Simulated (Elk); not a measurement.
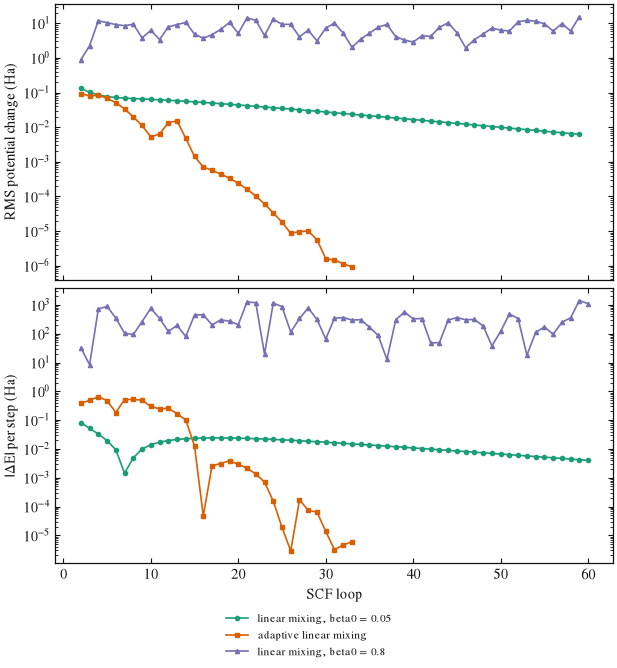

The same cell was run with different SCF settings; each curve is one run.
The run: HfTc (Pm-3m, 2 atoms in the cell), by DFT, PBE, all-electron APW+lo, Dirac cores, scalar-relativistic bands (Elk 11.2.3, patched build); R·Gmax 8, smearing of 0.054 eV, 9×9×9 k-mesh.

**How did each run end?**

“adaptive linear mixing” converged in 33 iterations. “linear mixing, beta0 = 0.05” stopped unconverged after 60 (slow but unfinished convergence). “linear mixing, beta0 = 0.8” stopped unconverged after 60 (divergence).

Timing: 3 timed runs behind this (inputs of 2 atoms; 2 unconverged or failed) lasted 65 s to 1.9 min of wall time each, on one thread (processor not recorded).
